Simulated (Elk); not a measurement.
The structure in question:

Space group C2/m (No. 12). a = 11.775 Å, b = 4.124 Å, c = 4.625 Å, α = 90.00°, β = 110.30°, γ = 90.00°
```json
{"atom": "In", "site": "4i", "symmetry": "m", "x": "0.8840", "y": "0.0000", "z": "0.0050"}
{"atom": "Se", "site": "4i", "symmetry": "m", "x": "0.6600", "y": "0.0000", "z": "0.6420"}
```

Q: Describe what this structure looks like.

A: The compound is InSe. It belongs to space group C2/m (No. 12) and has a base-centred monoclinic lattice. With Z = 4, the cell contains 4 In, 4 Se. Each In atom has three Se and one In (2.59 to 2.79 Å to Se, 2.75 Å to In) around it. The coordination shell of Se holds three In in a trigonal pyramidal arrangement at 2.59 to 2.79 Å. The contacts within bonding distance build InSe layers parallel to (001).

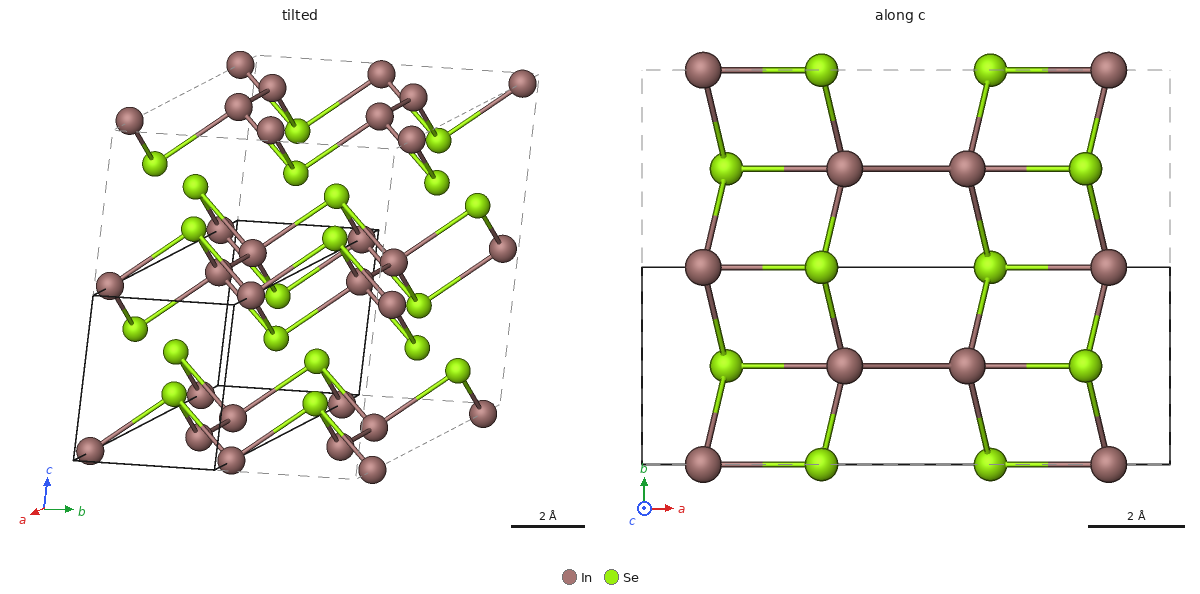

Crystal structure, ball-and-stick style, seen slightly off an axis and along the c axis. The structure is repeated 1×2×2 times; solid lines mark one conventional unit cell. Colours: indium brown, selenium green.

The structure comes from a structure as deposited in the Crystallography Open Database. The cell was then strained or its atoms displaced on purpose. It went into a calculation with Elk.

Run time: the Elk run behind this (4 atoms in its input) took 6.1 min of wall time on one thread of Arm Neoverse V1. Launch command: `OMP_NUM_THREADS=1 elk`. The host was shared, so the time is rough.
